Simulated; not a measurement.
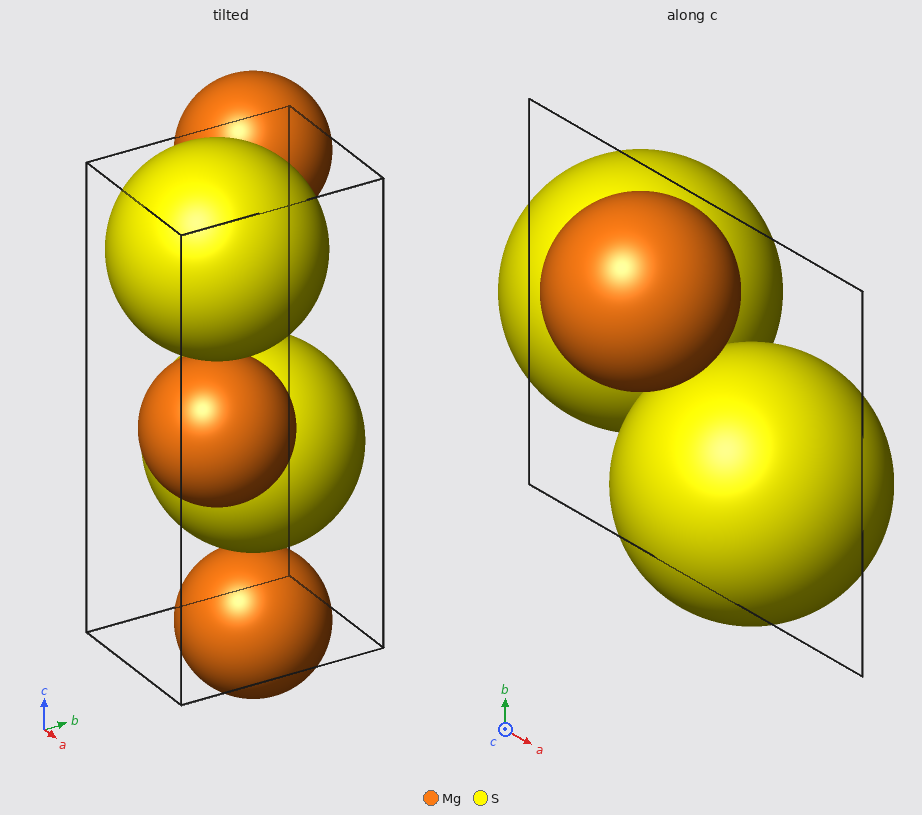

Space-filling representation of a periodic structure, projected slightly off an axis and along the c axis. The lines enclose the conventional unit cell; boundary atoms appear with their images.

MgS, wurtzite, space group P6_3mc (No. 186), a = 4.055 Å, b = 4.055 Å, c = 6.491 Å, α = 90.00°, β = 90.00°, γ = 120.00°. The structure comes from a structure listed in the Materials Project. Earlier steps of the study may have refined or changed the cell and positions. It was the input of a calculation with the program.

This one geometry was computed with an electronic-structure code (DFT, plane waves, PAW) at three levels of theory: r2SCAN, PBE and LDA.

Q: Which level gives the highest pressure at this volume, and what does that say about its equilibrium volume?

A: Highest: PBE (0.0 GPa), which points to the largest equilibrium volume. Lowest, with the smallest volume: LDA (-3.0 GPa). Levels within 0.5 GPa of each other can't be told apart.

Q: How does the band gap change with the level of theory?

A: LDA: a gap of 3.09 eV, direct; PBE: a gap of 3.38 eV, direct; r2SCAN: a gap of 4.05 eV, direct.

Q: Collect the results in a table.

A:
| level | cutoff (eV) | k-mesh of the run's cell | gap (eV) | pressure (GPa) |
| --- | --- | --- | --- | --- |
| r2SCAN | 500 | 6×6×4 | 4.05 | -1.1 |
| PBE | 420 | 6×6×4 | 3.38 | 0.0 |
| LDA | 420 | 6×6×4 | 3.09 | -3.0 |

Gaps are taken on the k-mesh, the band path or extra points of each run.

Wall-clock times with 4 atoms in the input: LDA single point, 44 s; PBE single point, 48 s; r2SCAN single point, 63 s. They ran on one thread of Arm Neoverse V2. Launch command: `dft run input.yaml --threads 1 --pin off --max-ram 2560MiB --backend cpu --events-out ev --progress --plain --runs-dir out`. The times give a sense of scale, and aren't a controlled comparison. The hosts were shared, and the program was a development build.
